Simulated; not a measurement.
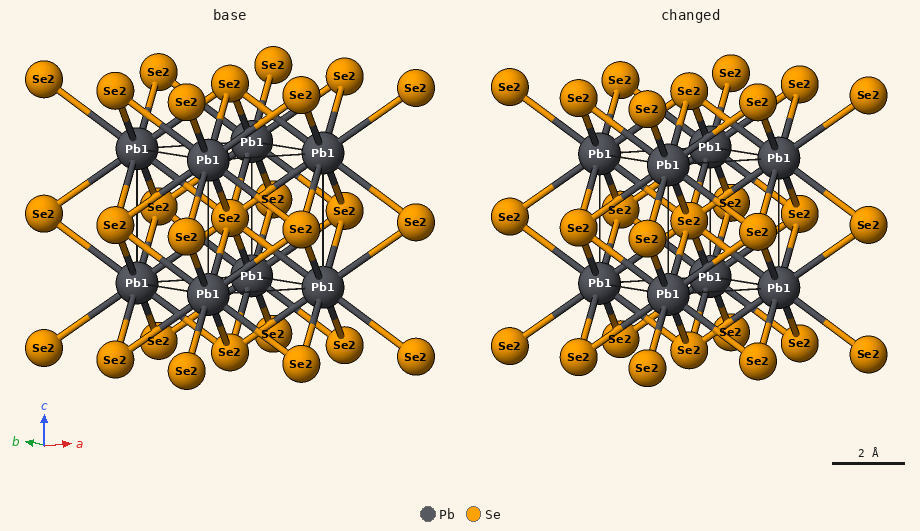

Left: a symmetric starting cell of PbSe. Right: the same structure after one change, at the same scale. Style: ball-and-stick. Shown: the cell of the calculation, from a free direction.

Level of theory: DFT PBE, scalar-relativistic, plane waves, PAW. (plane-wave cutoff 420 eV; k-point mesh 12 × 12 × 12; occupations gaussian; smearing width 0.1 eV; no spin polarisation)

What was changed?

All lengths are scaled by −3.6 % (volume −10.4 %), the atoms keeping their fractional coordinates. No relaxation follows. The starting cell wasn't computed here and needn't be at equilibrium, so the pressure needn't be due to the change alone.

How do the computed properties respond?

Near-neighbour distances before and after: Pb–Se 3.277 → 3.160 Å. The space group stays Pm-3m (No. 221). The pressure is 6.5 GPa (not all of it need come from the change, since the unchanged cell can be under pressure at this level too). All forces vanish by symmetry.

Timing: the PBE single point behind this (2 atoms in its input) took 10 s of wall time on one thread (processor not recorded). Command: `dft run input.yaml --threads 1 --pin off --max-ram 1331MiB --backend cpu --events-out ev --progress --plain --runs-dir out`. The program was a development build.
